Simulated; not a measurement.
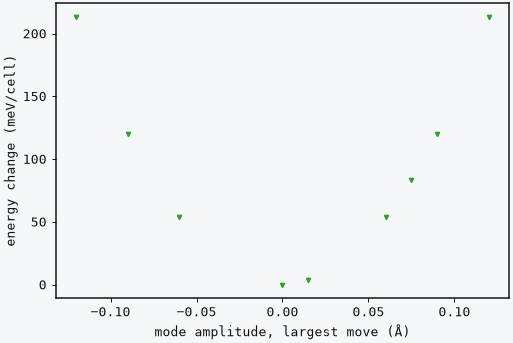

The plot gives the computed energy change against mode amplitude for WS₂, space group R3m (No. 160).

Structure:
```
CELL_PARAMETERS angstrom
-3.14761 0.00000 0.00000
0.00000 5.45181 0.00000
1.57380 -0.90864 -6.37046
ATOMIC_POSITIONS crystal
W 0.50101 0.50034 0.00201
W 0.00101 0.00034 0.00201
S 0.87806 0.62602 0.75611
S 0.37806 0.12602 0.75611
S 0.12399 0.70800 0.24797
S 0.62399 0.20800 0.24797
```

Displacement pattern for amplitude 1 (x, y, z for each atom, in the order of the cell):
```tsv
atom	x	y	z
W1	-1.00	0.00	0.00
W2	1.00	0.00	0.00
S3	-0.94	0.00	0.00
S4	0.94	0.00	0.00
S5	-0.94	0.00	0.00
S6	0.94	0.00	0.00
```

Method: a normal mode of the cell frozen into a crystal at growing amplitude, by plane-wave density functional theory with PAW datasets, free energies less that of the undisturbed cell; scalar-relativistic. Level: PBEsol, no spin polarisation.

```csv
setting,value
wave cutoff,420 eV
k mesh,10×6×10
occupations,Gaussian
smearing width,0.05 eV
k shift,"(0, 0, 0) (mesh steps)"
start,relaxed
```

The points at mode amplitude −0.09, −0.03, 0.06 and 0.12 follow from computed ones by symmetry.

The points at mode amplitude −0.030 Å, 0.030 Å, 0.045 Å and 0.105 Å are left out of the plot. What values does the calculation give there?

```json
{"mode amplitude, largest move (Å)": "-0.030", "energy change (meV/cell)": "13.4"}
{"mode amplitude, largest move (Å)": "0.030", "energy change (meV/cell)": "13.4"}
{"mode amplitude, largest move (Å)": "0.045", "energy change (meV/cell)": "30.1"}
{"mode amplitude, largest move (Å)": "0.105", "energy change (meV/cell)": "163.6"}
```

Timing: 9 of the runs behind this (PBEsol single point; inputs of 6 atoms) took 16 to 25 s of wall time each (median 20 s), on 2 threads of Intel Xeon 6975P-C (Granite Rapids). Launch command: `dft run input.yaml --threads 2 --pin off --max-ram 5120MiB --backend cpu --events-out ev --progress --plain --runs-dir out`. The hosts were shared, and the program was a development build.
